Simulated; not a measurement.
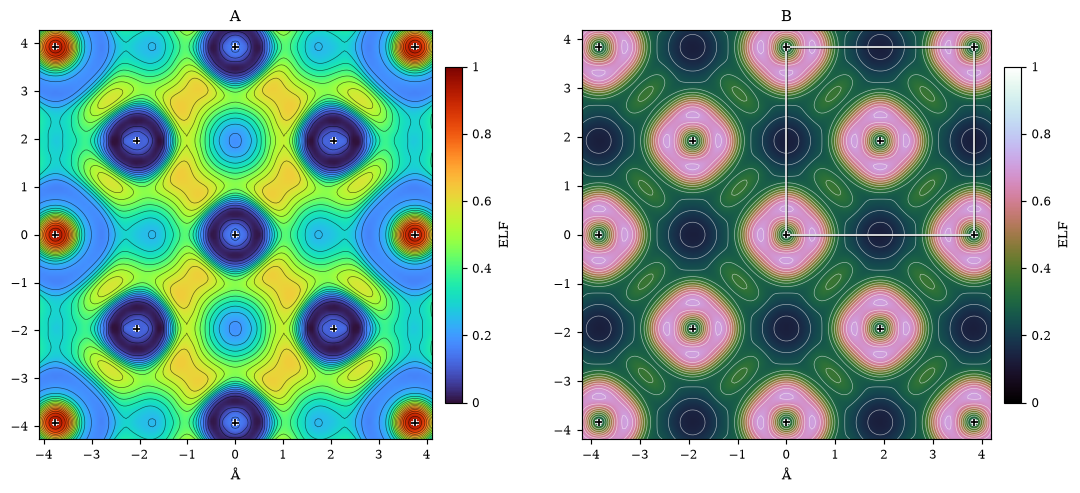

The electron localisation function of 2 systems, each on a plane through atoms (crosses mark nuclei in the plane).

The calculation used an electronic-structure code, DFT r2SCAN, scalar-relativistic, plane waves, PAW.

System 1: Ir, the (100) plane of the conventional cell. Space group Fm-3m; computed without spin polarisation.

```cif
data_structure
_symmetry_space_group_name_H-M 'P 1'
_symmetry_Int_Tables_number 1
_cell_length_a 3.8442
_cell_length_b 3.8442
_cell_length_c 3.8442
_cell_angle_alpha 90.000
_cell_angle_beta 90.000
_cell_angle_gamma 90.000
_cell_volume 56.81
loop_
_atom_site_label
_atom_site_type_symbol
_atom_site_fract_x
_atom_site_fract_y
_atom_site_fract_z
_atom_site_occupancy
Ir1 Ir 0.00000 0.00000 0.00000 1
Ir2 Ir 0.50000 0.50000 0.00000 1
Ir3 Ir 0.50000 0.00000 0.50000 1
Ir4 Ir 0.00000 0.50000 0.50000 1
```

System 2: Al₃Cu, the (110) plane of the conventional cell. Space group P4/mmm; a cell that goes back to a database of computed crystals (as listed there, or changed since), not necessarily the ambient phase; computed without spin polarisation.

```cif
data_structure
_symmetry_space_group_name_H-M 'P 1'
_symmetry_Int_Tables_number 1
_cell_length_a 2.7784
_cell_length_b 2.7784
_cell_length_c 7.5134
_cell_angle_alpha 90.000
_cell_angle_beta 90.000
_cell_angle_gamma 90.000
_cell_volume 58.00
loop_
_atom_site_label
_atom_site_type_symbol
_atom_site_fract_x
_atom_site_fract_y
_atom_site_fract_z
_atom_site_occupancy
Al1 Al 0.00000 0.00000 0.50000 1
Al2 Al 0.50000 0.50000 0.22612 1
Al3 Al 0.50000 0.50000 0.77388 1
Cu1 Cu 0.00000 0.00000 0.00000 1
```

Which map belongs to which system?

Answer. Panel A is system 2, Al₃Cu: the plane holds Al and Cu. Al–Cu (2.60 Å): the ELF is about 0.45 at the midpoint. Panel B is system 1, Ir: the plane holds Ir. Ir–Ir (2.72 Å): the ELF is about 0.35 at the midpoint (no shared electron pair shows on this line).

Run times: of two timed runs behind this (r2SCAN single point), the shorter took 24 s of wall time and the longer 36 s, on one thread of Arm Neoverse V1. Launch command: `dft run input.yaml --threads 1 --pin off --max-ram 2560MiB --backend cpu --events-out ev --progress --plain --runs-dir out`. The hosts were shared, so the times are rough. The program was a development build.
